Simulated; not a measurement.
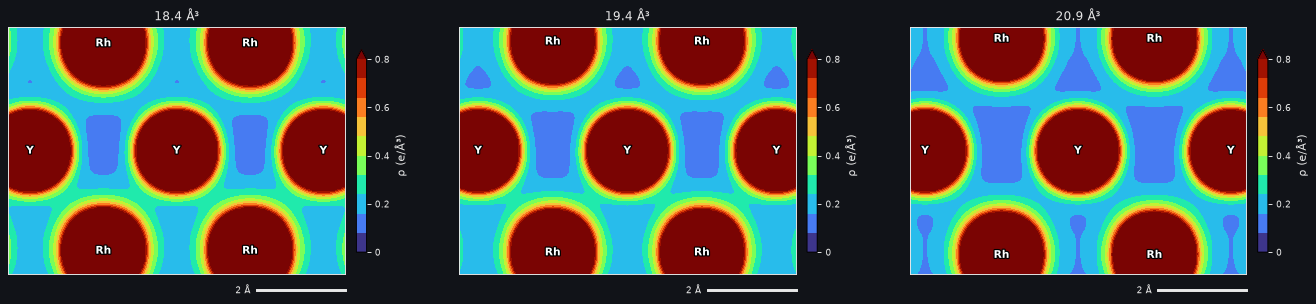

YRh. The valence pseudo-density of cells scaled evenly to different volumes (given per atom above each panel), on the (101̄) plane of each (indices in the axes of the cell below), at one length scale and on one colour scale.

Computed without spin polarisation.

The calculation used an electronic-structure code, DFT PBEsol, scalar-relativistic, plane waves, PAW.

Core electrons are frozen (PAW), and the valence fields are smoothed inside the atomic spheres.

The largest cell:

```
Y Rh
1.0
     3.46798    0.00000    0.00000
     0.00000    3.46798    0.00000
     0.00000    0.00000    3.46798
Y Rh
1 1
Cartesian
  1.6605 1.7340 1.7340
  0.0635 0.0000 0.0000
```

| volume (Å³/atom) | Y–Rh contact in the plane (Å) | ρ at its midpoint (e/Å³) | pressure (GPa) | 
| --- | --- | --- | --- |
| 18.41 | 2.807 | 0.279 | 7.3 | 
| 19.37 | 2.855 | 0.258 | 0.5 | 
| 20.35 | 2.903 | ? | ? | 
| 20.85 | 2.926 | 0.230 | −7.2 | 

Question: What values belong in the row with question marks?

Answer: Over the known rows ln ρ falls by 1.62 per Å of Y–Rh distance (a least-squares line), which gives 0.239 e/Å³ at 2.903 Å; the calculation gives 0.239 e/Å³. For the pressure, a straight line in volume between the neighbouring rows gives −4.6 GPa; the calculation gives −5.0, lower because pressure rises ever faster on compression.

Timing: 4 timed runs behind this (PBEsol single point; inputs of 2 atoms) needed 22 s of wall time each, on one thread of Intel Xeon Platinum 8175M (Skylake/Cascade Lake). Launch command: `dft run input.yaml --threads 1 --pin off --max-ram 2048MiB --backend cpu --events-out ev --progress --plain --runs-dir out`. The hosts were shared with other jobs. The program was a development build.
